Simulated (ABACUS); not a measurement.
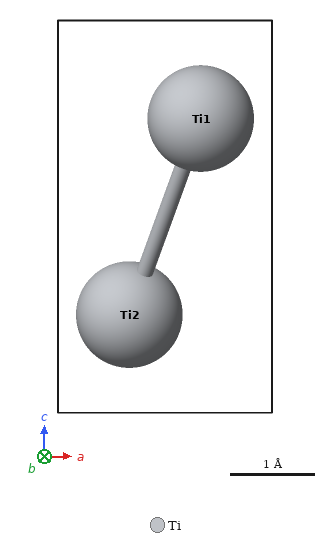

*The structure (ball-and-stick view of the cell of the calculation, along the b axis; atoms are numbered from 1 in the order of the input).*

## Ti: band-structure run

- system: Ti (P6₃/mmc, 2 atoms in the cell)
- method: Kohn-Sham DFT of a periodic cell, PBE, PseudoDojo NC SR 0.4.1 PBE standard, no spin polarisation (ABACUS 3.10.1)

The structure derives from an entry of the Crystallography Open Database. It belongs to a series of runs on one base structure; here: bands on the converged density.

Output
```
ABACUS v3.10.1

               Atomic-orbital Based Ab-initio Computation at UStc

 ------------------------------------------------------------------------------------

 READING GENERAL INFORMATION
                           global_out_dir = OUT.Ti/
                           global_in_card = INPUT
                               pseudo_dir = ./
                              orbital_dir = ./
                                    DSIZE = 4
                                    GSIZE = 1

 READING UNITCELL INFORMATION
                                    ntype = 1
                  lattice constant (Bohr) = 1.88973
              lattice constant (Angstrom) = 1

 READING ATOM TYPE 1
                               atom label = Ti
                      L=0, number of zeta = 3
                      L=1, number of zeta = 2
                      L=2, number of zeta = 2
                      L=3, number of zeta = 1
             number of atom for this type = 2

                        TOTAL ATOM NUMBER = 2
CARTESIAN COORDINATES ( UNIT =       1.889726124600 Bohr ).
    atom                   x                   y                   z     mag                  vx                  vy                  vz
tauc_Ti1            1.4750000001        0.8515916470        3.5100000000  0.0000        0.0000000000        0.0000000000        0.0000000000
tauc_Ti2           -0.0000000001        1.7031832942        1.1700000000  0.0000        0.0000000000        0.0000000000        0.0000000000

                          Volume (Bohr^3) = 238.022
                             Volume (A^3) = 35.2712

 Lattice vectors: (Cartesian coordinate: in unit of a_0)
                +2.95                  +0                  +0
               -1.475            +2.55477                  +0
                   +0                  +0               +4.68
 Reciprocal vectors: (Cartesian coordinate: in unit of 2 pi/a_0)
            +0.338983           +0.195712                  -0
                   -0           +0.391424                  -0
                   +0                  -0           +0.213675
 The esolver type has been set to : ksdft_lcao

                PAO radial cut off (Bohr) = 10

 Read in pseudopotential file is Ti.upf
                     pseudopotential type = NC
          exchange-correlation functional = PBE
                 nonlocal core correction = 1
                        valence electrons = 12
                                     lmax = 2
                           number of zeta = 4
                     number of projectors = 6
                           L of projector = 0
                           L of projector = 0
                           L of projector = 1
                           L of projector = 1
                           L of projector = 2
                           L of projector = 2
     initial pseudo atomic orbital number = 20

 SETUP THE ELECTRONS NUMBER
            electron number of element Ti = 12
      total electron number of element Ti = 24
            AUTOSET number of electrons:  = 24
                           occupied bands = 12
                                   NLOCAL = 52
                                   NBANDS = 22
                                   NBANDS = 22
                                   NLOCAL = 52

%%%%%%%%%%%%%%%%%%%%%%%%%%%%%%%%%%%%%%%%%%%%%%%%%%%%%%%%%%%%%%%%%%%%%%%%%%%%%%%%%%%%%%%%%%%%%%%%%%%%%%%%%%
 Warning: the number of valence electrons in pseudopotential > 4 for Ti: [Ar] 3d2 4s2
 Pseudopotentials with additional electrons can yield (more) accurate outcomes, but may be less efficient.
 If you're confident that your chosen pseudopotential is appropriate, you can safely ignore this warning.
%%%%%%%%%%%%%%%%%%%%%%%%%%%%%%%%%%%%%%%%%%%%%%%%%%%%%%%%%%%%%%%%%%%%%%%%%%%%%%%%%%%%%%%%%%%%%%%%%%%%%%%%%%

 SETUP THE PLANE WAVE BASIS
 energy cutoff for charge/potential (unit:Ry) = 400
            fft grid for charge/potential = [ 36, 36, 60 ]
                        fft grid division = [ 4, 4, 3 ]
        big fft grid for charge/potential = [ 9, 9, 20 ]
                                     nbxx = 405
                                     nrxx = 19440

 SETUP PLANE WAVES FOR CHARGE/POTENTIAL
                    number of plane waves = 32187
                         number of sticks = 847

 PARALLEL PW FOR CHARGE/POTENTIAL
     PROC   COLUMNS(POT)             PW
        1            212           8050
        2            211           8041
        3            212           8048
        4            212           8048
 --------------- sum -------------------
        4            847          32187
                            number of |g| = 1430
                                  max |g| = 36.1692
                                  min |g| = 0.153213

----------- Double Check Mixing Parameters Begin ------------
mixing_type: broyden
mixing_beta: 0.7
mixing_gg0: 1
mixing_gg0_min: 0.1
mixing_ndim: 8
----------- Double Check Mixing Parameters End ------------

 SETUP K-POINTS
                                    nspin = 1
                                   nkstot = 93
K-POINTS DIRECT COORDINATES
 KPOINTS    DIRECT_X    DIRECT_Y    DIRECT_Z  WEIGHT
       1  0.00000000  0.00000000  0.00000000  1.0000
       2  0.05000000  0.00000000  0.00000000  1.0000
       3  0.10000000  0.00000000  0.00000000  1.0000
       4  0.15000000  0.00000000  0.00000000  1.0000
       5  0.20000000  0.00000000  0.00000000  1.0000
       6  0.25000000  0.00000000  0.00000000  1.0000
       7  0.30000000  0.00000000  0.00000000  1.0000
       8  0.35000000  0.00000000  0.00000000  1.0000
       9  0.40000000  0.00000000  0.00000000  1.0000
      10  0.45000000  0.00000000  0.00000000  1.0000
      11  0.50000000  0.00000000  0.00000000  1.0000
      12  0.48333333  0.03333333  0.00000000  1.0000
      13  0.46666667  0.06666667  0.00000000  1.0000
      14  0.45000000  0.10000000  0.00000000  1.0000
      15  0.43333333  0.13333333  0.00000000  1.0000
      16  0.41666666  0.16666666  0.00000000  1.0000
      17  0.40000000  0.20000000  0.00000000  1.0000
      18  0.38333333  0.23333333  0.00000000  1.0000
      19  0.36666666  0.26666666  0.00000000  1.0000
      20  0.35000000  0.30000000  0.00000000  1.0000
      21  0.33333333  0.33333333  0.00000000  1.0000
      22  0.30000000  0.30000000  0.00000000  1.0000
      23  0.26666666  0.26666666  0.00000000  1.0000
      24  0.23333333  0.23333333  0.00000000  1.0000
      25  0.20000000  0.20000000  0.00000000  1.0000
      26  0.16666666  0.16666666  0.00000000  1.0000
      27  0.13333333  0.13333333  0.00000000  1.0000
      28  0.10000000  0.10000000  0.00000000  1.0000
      29  0.06666667  0.06666667  0.00000000  1.0000
      30  0.03333333  0.03333333  0.00000000  1.0000
[... 63 further k points ...]

           k-point number in this process = 93
       minimum distributed K point number = 93

[... K-POINTS CARTESIAN COORDINATES: 93 rows ...]

[... K-POINTS DIRECT COORDINATES: 93 rows ...]

 SETUP PLANE WAVES FOR WAVE FUNCTIONS
     energy cutoff for wavefunc (unit:Ry) = 100
              fft grid for wave functions = [ 36, 36, 60 ]
                    number of plane waves = 5131
                         number of sticks = 253

 PARALLEL PW FOR WAVE FUNCTIONS
     PROC   COLUMNS(POT)             PW
        1             64           1286
        2             63           1281
        3             63           1281
        4             63           1283
 --------------- sum -------------------
        4            253           5131

 SET NONLOCAL PSEUDOPOTENTIAL PROJECTORS
 max number of nonlocal projetors among all species is 6

 -------------------------------------------
 NONSELF-CONSISTENT
 -------------------------------------------

 SETUP SEARCHING RADIUS FOR PROGRAM TO SEARCH ADJACENT ATOMS
                  longest orb rcut (Bohr) = 7
   longest nonlocal projector rcut (Bohr) = 1.7
                     search radius (Bohr) = 17.4
              searching radius is (Bohr)) = 17.4
         searching radius unit is (Bohr)) = 1.89
                         PeriodicBoundary = 1
                        Radius(unit:lat0) = 9.21
                                   glayer = [ 5, 5, 3 ]
                             glayer_minus = [ 4, 4, 2 ]

Find the coordinate range of the input atom(unit:lat0).
                                  min_tau = [ -17.7, -9.37, -8.19 ]
                                  max_tau = [ 19.2, 11.9, 12.9 ]
                                BoxNumber = [ 9, 9, 5 ]

 SETUP EXTENDED REAL SPACE GRID FOR GRID INTEGRATION
                          real space grid = [ 36, 36, 60 ]
                 big cell numbers in grid = [ 9, 9, 20 ]
             meshcell numbers in big cell = [ 4, 4, 3 ]
                        extended fft grid = [ 14, 14, 16 ]
                dimension of extened grid = [ 38, 38, 53 ]
                            UnitCellTotal = 75
              Atom number in sub-FFT-grid = 2
    Local orbitals number in sub-FFT-grid = 52
                                ParaV.nnr = 35490
                                 init_chg = file
 try to read charge from file
 Read in the charge density: OUT.Ti//Ti-CHARGE-DENSITY.restart

 LCAO ALGORITHM --------------- ION=   1  ELEC=   1--------------------------------
[... levels at 93 k points of this process ...]

 Density error is 0.00000000000
----------------------------------------------------------
     Energy           Rydberg                 eV
----------------------------------------------------------
 E_KohnSham     -237.4215534031      -3230.2859542928
 E_KS(sigma->0) -237.4206418071      -3230.2735513931
 E_Harris       -237.4215534031      -3230.2859542928
 E_band         -23.5481994973       -320.3896908039
 E_one_elec     -82.3085176867       -1119.8648344725
 E_Hartree      48.8463503650        664.5886914689
 E_xc           -34.8754848965       -474.5053151051
 E_Ewald        -169.0820779930      -2300.4796903846
 E_entropy(-TS) -0.0018231920        -0.0248057994
 E_descf        0.0000000000         0.0000000000
 E_exx          0.0000000000         0.0000000000
 E_Fermi        0.9738480866         13.2498829646
----------------------------------------------------------

 charge density convergence is achieved
 final etot is -3230.2859543 eV
 EFERMI = 13.249882965 eV

 STATE ENERGY(eV) AND OCCUPATIONS    NSPIN == 1
 1/93 kpoint (Cartesian) = 0.0000 0.0000 0.0000 (1006 pws)
       1       -43.6750      0.0215054
       2       -43.5461      0.0215054
       3       -20.2691      0.0215054
       4       -19.6464      0.0215054
       5       -19.6464      0.0215054
       6       -19.5944      0.0215054
       7       -19.5505      0.0215054
       8       -19.5505      0.0215054
       9        7.03705      0.0215054
      10        10.5315      0.0215054
      11        13.9139    3.67546e-08
      12        13.9683    1.23790e-08
      13        13.9683    1.23790e-08
      14        14.0614    1.92351e-09
      15        14.4584    6.85169e-13
      16        14.4584    6.85169e-13
      17        14.8003    7.34369e-16
      18        14.8003    7.34368e-16
      19        16.2931    7.93751e-29
      20        16.2931    7.93751e-29
      21        21.3375    1.21332e-72
      22        28.0486        0.00000

 2/93 kpoint (Cartesian) = 0.016949 0.0097856 0.0000 (1004 pws)
       1       -43.6727      0.0215054
       2       -43.5452      0.0215054
       3       -20.2638      0.0215054
       4       -19.6573      0.0215054
       5       -19.6501      0.0215054
       6       -19.5966      0.0215054
       7       -19.5619      0.0215054
       8       -19.5519      0.0215054
       9        7.10620      0.0215054
      10        10.5868      0.0215054
      11        13.7709    6.40632e-07
      12        13.8030    3.37772e-07
      13        14.0166    4.70506e-09
      14        14.1978    1.25525e-10
      15        14.4217    1.42672e-12
      16        14.5012    2.90885e-13
      17        14.7499    2.01127e-15
      18        14.7606    1.62421e-15
      19        16.3145    5.17319e-29
      20        16.5053    1.13892e-30
      21        21.3295    1.42548e-72
      22        27.9906        0.00000

 3/93 kpoint (Cartesian) = 0.033898 0.019571 0.0000 (1006 pws)
       1       -43.6658      0.0215054
       2       -43.5425      0.0215054
       3       -20.2483      0.0215054
       4       -19.6889      0.0215054
       5       -19.6605      0.0215054
       6       -19.6033      0.0215054
       7       -19.5946      0.0215054
       8       -19.5562      0.0215054
       9        7.31078      0.0215054
      10        10.7451      0.0215054
      11        13.4322    0.000546893
      12        13.5589    4.43799e-05
      13        14.1599    2.67945e-10
      14        14.2901    1.98378e-11
      15        14.3981    2.28900e-12
      16        14.6276    2.32010e-14
      17        14.6458    1.61283e-14
      18        14.6525    1.41121e-14
      19        16.3699    1.70833e-29
      20        17.0171    4.08362e-35
      21        21.3063    2.26837e-72
      22        27.6985        0.00000

 4/93 kpoint (Cartesian) = 0.050847 0.029357 0.0000 (1003 pws)
       1       -43.6549      0.0215054
       2       -43.5384      0.0215054
       3       -20.2233      0.0215054
       4       -19.7384      0.0215054
       5       -19.6764      0.0215054
       6       -19.6449      0.0215054
       7       -19.6144      0.0215054
       8       -19.5632      0.0215054
       9        7.64197      0.0215054
      10        10.9821      0.0215054
      11        13.0277      0.0212556
      12        13.2822     0.00739157
      13        14.1502    3.25632e-10
      14        14.3923    2.57017e-12
      15        14.5001    2.97357e-13
      16        14.5195    2.01584e-13
      17        14.5891    5.01709e-14
      18        14.8310    3.97217e-16
      19        16.4410    4.11902e-30
      20        17.6776    7.48648e-41
      21        21.2708    4.61148e-72
      22        26.8858        0.00000

 5/93 kpoint (Cartesian) = 0.067797 0.039142 0.0000 (1003 pws)
       1       -43.6409      0.0215054
       2       -43.5336      0.0215054
       3       -20.1902      0.0215054
       4       -19.8011      0.0215054
       5       -19.7070      0.0215054
       6       -19.6960      0.0215054
       7       -19.6300      0.0215054
       8       -19.5724      0.0215054
       9        8.08394      0.0215054
      10        11.2482      0.0215054
      11        12.6281      0.0215053
      12        13.0063      0.0213420
      13        13.9980    6.83745e-09
      14        14.3277    9.35012e-12
      15        14.3786    3.37908e-12
      16        14.7028    5.16244e-15
      17        14.8328    3.82979e-16
      18        15.0990    1.86598e-18
      19        16.5122    9.92714e-31
      20        18.4160    2.88562e-47
      21        21.2278    1.08995e-71
      22        25.6704        0.00000

 6/93 kpoint (Cartesian) = 0.084746 0.048928 0.0000 (1001 pws)
       1       -43.6247      0.0215054
       2       -43.5288      0.0215054
       3       -20.1507      0.0215054
       4       -19.8711      0.0215054
       5       -19.7743      0.0215054
       6       -19.7171      0.0215054
       7       -19.6501      0.0215054
       8       -19.5831      0.0215054
       9        8.61136      0.0215054
      10        11.4597      0.0215054
      11        12.2649      0.0215054
      12        12.7798      0.0215036
      13        13.9006    4.79151e-08
      14        14.1547    2.97273e-10
      15        14.2330    6.21690e-11
      16        15.0741    3.07466e-18
      17        15.1313    9.79282e-19
      18        15.4139    3.43368e-21
      19        16.5742    2.87047e-31
      20        19.1972    4.73042e-54
      21        21.1790    2.89199e-71
      22        24.3585        0.00000

[... levels at 87 further k points ...]

 --------------------------------------------
 !FINAL_ETOT_IS -3230.285954292806 eV
 --------------------------------------------

 Output bands in file: OUT.Ti/BANDS_1.dat
```

Standard output
```
ABACUS v3.10.1

               Atomic-orbital Based Ab-initio Computation at UStc

%%%%%%%%%%%%%%%%%%%%%%%%%%%%%%%%%%%%%%%%%%%%%%%%%%%%%%%%%%%%%%%%%%%%%%%%%%%%%%%%%%%%%%%%%%%%%%%%%%%%%%%%%
 Warning: the number of valence electrons in pseudopotential > 4 for Ti: [Ar] 3d2 4s2
 Pseudopotentials with additional electrons can yield (more) accurate outcomes, but may be less efficient.
 If you're confident that your chosen pseudopotential is appropriate, you can safely ignore this warning.
%%%%%%%%%%%%%%%%%%%%%%%%%%%%%%%%%%%%%%%%%%%%%%%%%%%%%%%%%%%%%%%%%%%%%%%%%%%%%%%%%%%%%%%%%%%%%%%%%%%%%%%%%

 UNIFORM GRID DIM        : 36 * 36 * 60
 UNIFORM GRID DIM(BIG)   : 9 * 9 * 20
 ---------------------------------------------------------
 ---------------------------------------------------------
 SPIN    KPOINTS         PROCESSORS  THREADS     NBASE
 1       93              4           4           52
 ---------------------------------------------------------
 Use Systematically Improvable Atomic bases
 ---------------------------------------------------------
 ELEMENT ORBITALS        NBASE       NATOM       XC
 Ti      3s2p2d1f-7au    26          2
 ---------------------------------------------------------
 Initial plane wave basis and FFT box
 ---------------------------------------------------------
 -------------------------------------------
 NONSELF-CONSISTENT :
 -------------------------------------------
 START CHARGE      : file
 ITER       ETOT/eV          EDIFF/eV         DRHO     TIME/s
 GE1     -3.23028595e+03   0.00000000e+00   0.0000e+00   0.81
```

The run was set up as follows.

Input
```
INPUT_PARAMETERS
suffix              Ti
calculation         nscf
basis_type          lcao
pseudo_dir          ./
orbital_dir         ./
symmetry            -1
dft_functional      pbe
ecutwfc             100.0
pseudo_rcut         10
nspin               1
nbands              22
ks_solver           genelpa
smearing_method     fd
smearing_sigma      0.00367493
scf_thr             1e-07
scf_nmax            100
mixing_type         broyden
mixing_beta         0.7
init_chg            file
out_band            1
```

File STRU
```
ATOMIC_SPECIES
Ti 47.8670 Ti.upf

NUMERICAL_ORBITAL
Ti_confined-atom_7au_3s2p2d1f.orb

LATTICE_CONSTANT
1.8897261246

LATTICE_VECTORS
2.9500000000 0.0000000000 0.0000000000
-1.4750000000 2.5547749412 0.0000000000
0.0000000000 0.0000000000 4.6800000000

ATOMIC_POSITIONS
Cartesian

Ti
0.0
2
1.4750000001 0.8515916470 3.5100000000 1 1 1
-0.0000000001 1.7031832942 1.1700000000 1 1 1
```

File KPT
```
K_POINTS
12
Line
0.00000000 0.00000000 0.00000000 10 // G
0.50000000 0.00000000 0.00000000 10 // M
0.33333333 0.33333333 0.00000000 10 // K
0.00000000 0.00000000 0.00000000 10 // G
0.00000000 0.00000000 0.50000000 10 // A
0.50000000 0.00000000 0.50000000 10 // L
0.33333333 0.33333333 0.50000000 10 // H
0.00000000 0.00000000 0.50000000 1 // A
0.50000000 0.00000000 0.50000000 10 // L
0.50000000 0.00000000 0.00000000 1 // M
0.33333333 0.33333333 0.00000000 10 // K
0.33333333 0.33333333 0.50000000 1 // H
```

Command:
```bash
OMP_NUM_THREADS=1 mpirun -np 4 abacus > log
```

Key numbers

```json
{"quantity": "outcome", "value": "converged"}
{"quantity": "space group (tolerance 0.01 Å)", "value": "P6₃/mmc (194)"}
{"quantity": "electrons treated", "value": "24"}
{"quantity": "Fermi energy of the self-consistent step", "value": "13.162 eV"}
{"quantity": "hardware", "value": "4 threads of Intel Xeon @ 2.50GHz (Skylake/Cascade Lake), 16 GiB of memory available, shared host"}
{"quantity": "wall time", "value": "1.5 s (CPU time 5.7 s)"}
{"quantity": "peak memory", "value": "0.36 GiB"}
```

Remarks

Points of doubt noted for this run: home made orbitals.
